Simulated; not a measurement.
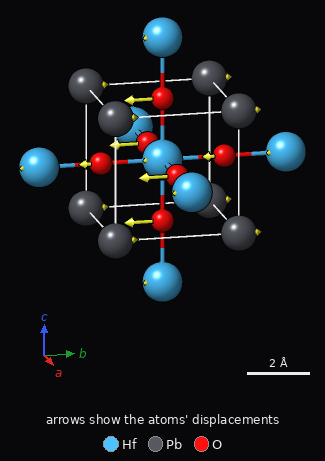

The lowest optical mode of crystalline HfPbO3, space group Pm-3m (No. 221), at the zone centre. The yellow arrows are the displacements of the atoms (eigenvector over the root of the mass), of arbitrary overall length and sign. A ball-and-stick model of the cell of the calculation, seen slightly off an axis. Only the shorter bonds are drawn.

Theory: DFT PBEsol, scalar-relativistic, plane waves, PAW. (plane-wave cutoff 420 eV; k-point mesh 8 × 8 × 8; occupations fixed; no spin polarisation)

Frequencies are those without the non-analytic (LO–TO) term.

Q: Is the structure stable against all modes at this point?

A: No. This is the T₁u mode (triply degenerate; one member of the set is drawn) at 119i cm⁻¹, the lowest optical level, infrared-active by symmetry. All motion is along b; the kinetic energy is shared as O 62 %, Pb 33 %, Hf 5 %. The frequency is imaginary, so the structure is unstable against this distortion. Freezing in the drawn pattern lowers the space group from Pm-3m to P4mm (No. 99). Its infrared intensity is 69 (D/Å)²/amu for the set.

Cost: the PBEsol phonon run behind this took 5.6 min (wall time) on 2 threads of Arm Neoverse N1, with a peak memory of 2 GiB. Command: `dft run input.yaml --threads 2 --pin off --max-ram 7168MiB --backend cpu --events-out ev --progress --plain --runs-dir out`. The host was shared with other jobs. The program was a development build.
